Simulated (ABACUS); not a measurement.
## Electronic-structure run, with input and output: Ta (part 2 of 2)

Ta (1 atom in the cell); Kohn-Sham DFT of a periodic cell, TASK, SG15 ONCV 1.2 PBE, no spin polarisation (ABACUS 3.10.1); cutoff 938.79 eV, 7×7×7 k-mesh, fermi-dirac of 0.05 eV. The structure derives from an entry of the Crystallography Open Database.

Geometry of the input (Å; fractional positions):
```
-1.6513  1.6513  1.6513
1.6513  -1.6513  1.6513
1.6513  1.6513  -1.6513
Ta 0.0000  0.0000  0.0000
```

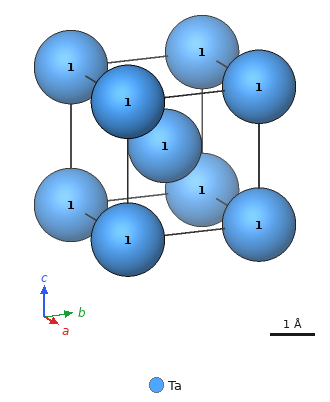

*The input geometry (spheres-only view of the cell 2 times as large as that of the calculation, set on its symmetry axes, seen slightly off an axis; atoms are numbered from 1 in the order of the input).*

### The program's output, continued
```
 PW ALGORITHM --------------- ION=   1  ELEC=   1--------------------------------

 Density error is 0.297752338314
                          Error Threshold = 0.01
----------------------------------------------------------
     Energy           Rydberg                 eV
----------------------------------------------------------
 E_KohnSham     -489.3747645818      -6658.2852557217
 E_Harris       -494.9498488256      -6734.1381682673
 E_Fermi        2.3346369469         31.7643652396
----------------------------------------------------------

 PW ALGORITHM --------------- ION=   1  ELEC=   2--------------------------------

 Density error is 0.0464514224944
                          Error Threshold = 0.0011027864382
----------------------------------------------------------
     Energy           Rydberg                 eV
----------------------------------------------------------
 E_KohnSham     -490.3602261443      -6671.6931481311
 E_Harris       -484.5051036177      -6592.0301192817
 E_Fermi        2.3410428456         31.8515219627
----------------------------------------------------------

 PW ALGORITHM --------------- ION=   1  ELEC=   3--------------------------------

 Density error is 0.00033800616458
                          Error Threshold = 0.000172042305535
----------------------------------------------------------
     Energy           Rydberg                 eV
----------------------------------------------------------
 E_KohnSham     -490.7444841275      -6676.9212462052
 E_Harris       -489.5429213237      -6660.5731455683
 E_Fermi        2.3559356279         32.0541486601
----------------------------------------------------------

 PW ALGORITHM --------------- ION=   1  ELEC=   4--------------------------------

 Density error is 0.000328630520965
                          Error Threshold = 1.25187468363e-06
----------------------------------------------------------
     Energy           Rydberg                 eV
----------------------------------------------------------
 E_KohnSham     -490.8210601164      -6677.9631159840
 E_Harris       -490.6703454235      -6675.9125373883
 E_Fermi        2.3545329029         32.0350636075
----------------------------------------------------------

 PW ALGORITHM --------------- ION=   1  ELEC=   5--------------------------------

 Density error is 7.85466104046e-05
                          Error Threshold = 1.21715007765e-06
----------------------------------------------------------
     Energy           Rydberg                 eV
----------------------------------------------------------
 E_KohnSham     -490.9395013363      -6679.5745914521
 E_Harris       -490.7064826490      -6676.4042095651
 E_Fermi        2.3520427092         32.0011827849
----------------------------------------------------------

 PW ALGORITHM --------------- ION=   1  ELEC=   6--------------------------------

 Density error is 3.05374910662e-06
                          Error Threshold = 2.90913371869e-07
----------------------------------------------------------
     Energy           Rydberg                 eV
----------------------------------------------------------
 E_KohnSham     -490.9225640345      -6679.3441476385
 E_Harris       -490.9633986262      -6679.8997307611
 E_Fermi        2.3524595027         32.0068535508
----------------------------------------------------------

 PW ALGORITHM --------------- ION=   1  ELEC=   7--------------------------------

 Density error is 1.91919441098e-06
                          Error Threshold = 1.13101818764e-08
----------------------------------------------------------
     Energy           Rydberg                 eV
----------------------------------------------------------
 E_KohnSham     -490.9193301021      -6679.3001477315
 E_Harris       -490.9552556402      -6679.7889397536
 E_Fermi        2.3528060938         32.0115691649
----------------------------------------------------------

 PW ALGORITHM --------------- ION=   1  ELEC=   8--------------------------------

 Density error is 1.80743715825e-07
                          Error Threshold = 7.10812744807e-09
----------------------------------------------------------
     Energy           Rydberg                 eV
----------------------------------------------------------
 E_KohnSham     -490.9164386810      -6679.2608079294
 E_Harris       -490.9292128305      -6679.4346091493
 E_Fermi        2.3526674155         32.0096823494
----------------------------------------------------------

 PW ALGORITHM --------------- ION=   1  ELEC=   9--------------------------------

 Density error is 5.84253555562e-10
                          Error Threshold = 6.69421169723e-10
----------------------------------------------------------
     Energy           Rydberg                 eV
----------------------------------------------------------
 E_KohnSham     -490.9161704034      -6679.2571578253
 E_KS(sigma->0) -490.9159435160      -6679.2540708634
 E_Harris       -490.9165483710      -6679.2623003376
 E_band         19.6067351427        266.7633171169
 E_one_elec     -127.4337595909      -1733.8252479978
 E_Hartree      96.6918861842        1315.5606024724
 E_xc           -35.0770193716       -477.2473323104
 E_Ewald        -425.0968238502      -5783.7390060657
 E_entropy(-TS) -0.0004537749        -0.0061739239
 E_descf        0.0000000000         0.0000000000
 E_exx          0.0000000000         0.0000000000
 E_Fermi        2.3526209196         32.0090497399
----------------------------------------------------------

 charge density convergence is achieved
 final etot is -6679.2571578 eV
 EFERMI = 32.00904974 eV

 STATE ENERGY(eV) AND OCCUPATIONS    NSPIN == 1
 1/5 kpoint (Cartesian) = 0.0000 0.0000 0.0000 (1205 pws)
       1       -42.3133     0.00583090
       2       -6.33580     0.00583090
       3       -6.33580     0.00583090
       4       -6.33580     0.00583090
       5        17.2372     0.00583090
       6        17.2372     0.00583090
       7        17.2372     0.00583090
       8        17.4252     0.00583090
       9        17.4252     0.00583090
      10        17.4252     0.00583090
      11        17.5329     0.00583090
      12        23.6565     0.00583090
      13        32.7987    8.06399e-10
      14        32.7987    8.06399e-10
      15        32.7987    8.06399e-10
      16        36.1572    5.44137e-39
      17        36.1572    5.44137e-39
      18        52.1169        0.00000
      19        52.1169        0.00000
      20        52.1169        0.00000
      21        62.6564        0.00000
      22        62.6564        0.00000
      23        69.2656        0.00000
      24        69.2656        0.00000

 2/5 kpoint (Cartesian) = 0.043256 -0.043256 0.0000 (1177 pws)
       1       -42.2848      0.0699708
       2       -6.58765      0.0699708
       3       -6.41080      0.0699708
       4       -6.33777      0.0699708
       5        17.2487      0.0699708
       6        17.2648      0.0699708
       7        17.2652      0.0699708
       8        17.3999      0.0699708
       9        17.4129      0.0699708
      10        17.4167      0.0699708
      11        17.5004      0.0699708
      12        24.6552      0.0699708
      13        32.2649    0.000416966
      14        32.5843    7.05167e-07
      15        33.7286    8.11148e-17
      16        35.6046    4.11443e-33
      17        36.2055    2.48483e-38
      18        52.4597        0.00000
      19        53.0560        0.00000
      20        53.6215        0.00000
      21        59.8026        0.00000
      22        61.7824        0.00000
      23        66.1238        0.00000
      24        66.4628        0.00000

 3/5 kpoint (Cartesian) = 0.086513 -0.086513 0.0000 (1170 pws)
       1       -42.2205      0.0699708
       2       -7.12698      0.0699708
       3       -6.57647      0.0699708
       4       -6.34244      0.0699708
       5        17.2631      0.0699708
       6        17.3149      0.0699708
       7        17.3306      0.0699708
       8        17.3537      0.0699708
       9        17.3663      0.0699708
      10        17.4096      0.0699708
      11        17.4702      0.0699708
      12        26.7799      0.0699708
      13        31.2155      0.0699708
      14        32.0419      0.0238742
      15        35.7074    5.26544e-34
      16        36.1796    4.17017e-38
      17        36.4584    1.57801e-40
      18        50.8019        0.00000
      19        50.8404        0.00000
      20        57.3196        0.00000
      21        60.1696        0.00000
      22        60.6432        0.00000
      23        61.2565        0.00000
      24        65.1951        0.00000

 4/5 kpoint (Cartesian) = 0.12977 -0.12977 0.0000 (1170 pws)
       1       -42.1686      0.0699708
       2       -7.53616      0.0699708
       3       -6.70659      0.0699708
       4       -6.34640      0.0699708
       5        17.2598      0.0699708
       6        17.2884      0.0699708
       7        17.2961      0.0699708
       8        17.3857      0.0699708
       9        17.4188      0.0699708
      10        17.4196      0.0699708
      11        17.4656      0.0699708
      12        27.4910      0.0699708
      13        30.4811      0.0699708
      14        33.6646    2.91693e-16
      15        36.1486    7.75473e-38
      16        36.8448    6.95590e-44
      17        38.8376    3.40930e-61
      18        46.4296        0.00000
      19        48.4835        0.00000
      20        55.4327        0.00000
      21        61.0300        0.00000
      22        61.9387        0.00000
      23        62.8133        0.00000
      24        65.9067        0.00000

 5/5 kpoint (Cartesian) = 0.043256 0.043256 -0.086513 (1162 pws)
       1       -42.2384       0.139942
       2       -6.95507       0.139942
       3       -6.50555       0.139942
       4       -6.39433       0.139942
       5        17.2704       0.139942
       6        17.3004       0.139942
       7        17.3123       0.139942
       8        17.3511       0.139942
       9        17.3991       0.139942
      10        17.4053       0.139942
      11        17.4641       0.139942
      12        26.3424       0.139942
      13        31.6772       0.139759
      14        31.7133       0.139565
      15        35.1868    3.50330e-29
      16        35.6329    4.66869e-33
      17        36.6231    1.17134e-41
      18        52.1083        0.00000
      19        52.4981        0.00000
      20        54.8025        0.00000
      21        58.4972        0.00000
      22        60.1666        0.00000
      23        64.9787        0.00000
      24        67.6445        0.00000

------------------------------------------------------------------------------------------
 TOTAL-FORCE (eV/Angstrom)
------------------------------------------------------------------------------------------
                       Ta1         0.0000000000         0.0000000000         0.0000000000
------------------------------------------------------------------------------------------

----------------------------------------------------------------
 TOTAL-STRESS (KBAR)
----------------------------------------------------------------
      7378.9881392701        -0.0000000000        -0.0000000000
        -0.0000000000      7378.9881392701         0.0000000000
         0.0000000000         0.0000000000      7378.9881392701
----------------------------------------------------------------
 TOTAL-PRESSURE: 7378.988139 KBAR

 --------------------------------------------
 !FINAL_ETOT_IS -6679.2571578253409825 eV
 --------------------------------------------
```

### Standard output
```
ABACUS v3.10.1

               Atomic-orbital Based Ab-initio Computation at UStc

 dft_functional readin is: MGGA_X_TASK+LDA_C_PW
 dft_functional in pseudopot file is: PBE
 Please make sure this is what you need

%%%%%%%%%%%%%%%%%%%%%%%%%%%%%%%%%%%%%%%%%%%%%%%%%%%%%%%%%%%%%%%%%%%%%%%%%%%%%%%%%%%%%%%%%%%%%%%%%%%%%%%%%
 Warning: the number of valence electrons in pseudopotential > 5 for Ta: [Xe] 4f14 5d3 6s2
 Pseudopotentials with additional electrons can yield (more) accurate outcomes, but may be less efficient.
 If you're confident that your chosen pseudopotential is appropriate, you can safely ignore this warning.
%%%%%%%%%%%%%%%%%%%%%%%%%%%%%%%%%%%%%%%%%%%%%%%%%%%%%%%%%%%%%%%%%%%%%%%%%%%%%%%%%%%%%%%%%%%%%%%%%%%%%%%%%

 UNIFORM GRID DIM        : 30 * 30 * 30
 UNIFORM GRID DIM(BIG)   : 30 * 30 * 30
func,idMGGA_X_TASK 707
func,idLDA_C_PW 12
 ---------------------------------------------------------
 Self-consistent calculations for electrons
 ---------------------------------------------------------
 SPIN    KPOINTS         PROCESSORS  THREADS
 1       20              4           4
 ---------------------------------------------------------
 Use plane wave basis
 ---------------------------------------------------------
 ELEMENT NATOM       XC
 Ta      1
 ---------------------------------------------------------
 Initial plane wave basis and FFT box
 ---------------------------------------------------------
 -------------------------------------------
 SELF-CONSISTENT :
 -------------------------------------------
 START CHARGE      : atomic
 ITER       ETOT/eV          EDIFF/eV         DRHO         DKIN
 DA1     -6.65828526e+03   0.00000000e+00   2.9775e-01   6.9055e-01
 DA2     -6.67169315e+03  -1.34078924e+01   4.6451e-02   3.5753e-01
 DA3     -6.67692125e+03  -5.22809807e+00   3.3801e-04   1.1075e-01
 DA4     -6.67796312e+03  -1.04186978e+00   3.2863e-04   6.4751e-02
 DA5     -6.67957459e+03  -1.61147547e+00   7.8547e-05   2.1780e-02
 DA6     -6.67934415e+03   2.30443814e-01   3.0537e-06   4.1066e-03
 DA7     -6.67930015e+03   4.39999070e-02   1.9192e-06   2.3815e-03
 DA8     -6.67926081e+03   3.93398021e-02   1.8074e-07   2.0052e-04
 DA9     -6.67925716e+03   3.65010403e-03   5.8425e-10   2.2213e-04
----------------------------------------------------------------
 TOTAL-STRESS (KBAR)
----------------------------------------------------------------
      7378.9881392701        -0.0000000000        -0.0000000000
        -0.0000000000      7378.9881392701         0.0000000000
         0.0000000000         0.0000000000      7378.9881392701
----------------------------------------------------------------
 TOTAL-PRESSURE: 7378.988139 KBAR
```

### Results in brief

```json
{"quantity": "outcome", "value": "converged"}
{"quantity": "space group (tolerance 0.01 Å)", "value": "Im-3m (229)"}
{"quantity": "electrons treated", "value": "27"}
{"quantity": "free energy", "value": "−6679.2572 eV"}
{"quantity": "Fermi energy of the self-consistent step", "value": "32.009 eV"}
{"quantity": "gap on the k-point mesh", "value": "none (metallic)"}
{"quantity": "pressure", "value": "737.90 GPa"}
{"quantity": "largest force (length of the vector)", "value": "under 0.001 eV/Å"}
{"quantity": "hardware", "value": "4 threads of Intel Xeon (Granite Rapids), 16 GiB of memory available, shared host"}
```

Spin–orbit coupling is left out, which matters for Ta. The cell is under a pressure of 738 GPa at this level, so it is not at its volume of zero pressure.
